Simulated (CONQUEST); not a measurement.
# Energy of Cu2S along an even scaling of the cell

System: Cu2S (P6₃/mmc, 12 atoms in the cell).
Method: Kohn-Sham DFT of a periodic cell, PBEsol, PseudoDojo NC PBEsol, no spin polarisation (CONQUEST 1.3).

The 7 runs differ only in the geometry, by an even scaling of the cell at fixed fractional positions. The structure derives from a Materials Project entry.

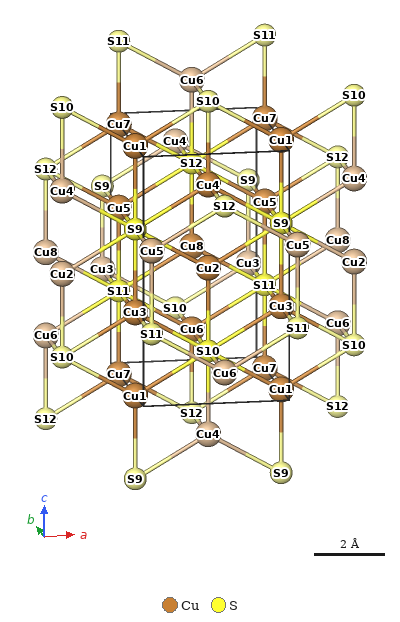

Figure 1. The structure of run 4 (ball-and-stick view of the cell of the calculation, seen slightly off an axis; neighbours outside the cell are drawn fainter; atoms are numbered from 1 in the order of the input).

**Input of run 4**
```
IO.Title Cu2S
IO.Coordinates coords.dat
IO.FractionalAtomicCoords T
IO.Iprint 2
IO.Iprint_init 1
General.NumberOfSpecies 2
General.PseudopotentialType hamann
AtomMove.TypeOfRun static
AtomMove.FullStress T
Grid.PointsAlongX 48
Grid.PointsAlongY 60
Grid.PointsAlongZ 80
DM.SolutionMethod diagon
Diag.MPMesh T
Diag.GammaCentred T
Diag.MPMeshX 5
Diag.MPMeshY 4
Diag.MPMeshZ 3
Diag.kT 0.00183747
minE.SCTolerance 1e-6
SC.MaxIters 100
IO.AtomChargeOutput T
%block ChemicalSpeciesLabel
1 63.550 Cu
2 32.070 S
%endblock
```

Command:
```bash
OMP_NUM_THREADS=1 Conquest
```

Lattice vectors (Å) and fractional positions of run 4:
```
   4.248942    0.000000    0.000000
   0.000000    5.365059    0.000000
   0.000000    0.000000    7.359384
Cu  0.000000  0.250000  0.000000
Cu  0.500000  0.250000  0.500000
Cu  0.000000  0.250000  0.333333
Cu  0.500000  0.250000  0.833333
Cu  0.000000  0.750000  0.666667
Cu  0.500000  0.750000  0.166667
Cu  0.000000  0.750000  0.000000
Cu  0.500000  0.750000  0.500000
S   0.000000  0.250000  0.666667
S   0.500000  0.250000  0.166667
S   0.000000  0.750000  0.333333
S   0.500000  0.750000  0.833333
```

Run 6 has the same physical settings and fractional positions; its lattice vectors (Å) are:
```
   4.304856    0.000000    0.000000
   0.000000    5.435660    0.000000
   0.000000    0.000000    7.456229
```

**Results, with one run withheld**

| run | volume per atom (Å³) | free energy per atom, from the lowest run given (meV) | pressure (GPa) |
| --- | --- | --- | --- |
| 1 | 13.141 | 4.67 | 3.86 |
| 2 | 13.421 | 0.09 | 1.39 |
| 3 | 13.701 | 0.00 | −1.18 |
| 4 | 13.980 | 4.05 | −3.41 |
| 5 | 14.260 | 11.55 | −5.19 |
| 6 | 14.539 | ? | ? |
| 7 | 14.819 | 35.47 | −8.33 |

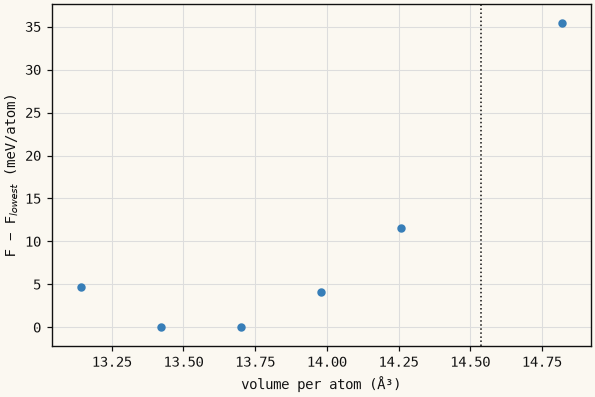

Figure 2. Free energy per atom of the runs given; the dotted line marks run 6.

Fit the runs given and predict run 6.

A cubic polynomial in V^(−2/3) (the Birch–Murnaghan form), fitted to the 6 runs given, misses them by at most 0.04 meV per atom. With x = V^(−2/3) − 0.17324 Å⁻², it reads F = 1.9849 − 1884.5 x + 3.5571e+05 x² + 1.3867e+06 x³ (meV per atom). At run 6 it gives 22.14 meV per atom, and the run itself gives 22.07. The slope of the fit gives a pressure −dF/dV of −6.89 GPa there, and the run prints −6.96 GPa. The two needn't agree exactly: the fit is approximate, and the printed stress is taken on a finite basis. The fit has its minimum at 13.561 Å³ per atom, where V d²F/dV² gives 119 GPa. Cell shape and fractional positions are held, so this is the stiffness under even scaling; the relaxed bulk modulus wasn't computed.

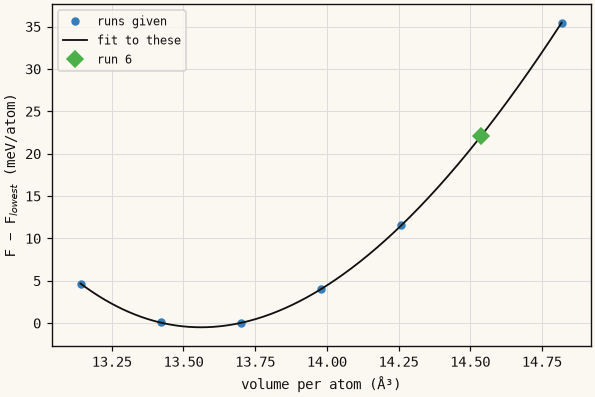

Figure 3. The fit and the withheld run.

**Some lines of the output (run 6)**
```
[...]
          DFT Total Energy                 :     -1559.560886105404734 Ha
          Free Energy (E-TS)               :     -1559.576383655763721 Ha
          DFT Total Energy                 :     -1559.573108591962864 Ha
          Free Energy (E-TS)               :     -1559.575928164418428 Ha
          DFT Total Energy                 :     -1559.573884819481691 Ha
          Free Energy (E-TS)               :     -1559.575716554948940 Ha
          DFT Total Energy                 :     -1559.574584501149047 Ha
          Free Energy (E-TS)               :     -1559.575550393267122 Ha
          DFT Total Energy                 :     -1559.575029293427406 Ha
          Free Energy (E-TS)               :     -1559.575543676221514 Ha
          DFT Total Energy                 :     -1559.575036174878960 Ha
      | Free Energy as E-TS      =     -1559.575543676221514 Ha
      |* DFT total energy        =     -1559.575036174878960 Ha
    force: Average pressure:     -6.95764818 GPa
```

Notes: With a small basis of atomic orbitals these values can differ much from converged plane-wave results.

Run times: 7 timed runs behind this (PBEsol equation of state) needed 2.7 to 3.1 min of wall time each (median 2.8 min), on one thread of Intel Xeon Platinum 8488C (Sapphire Rapids). The hosts were shared with other jobs, which can slow a run.
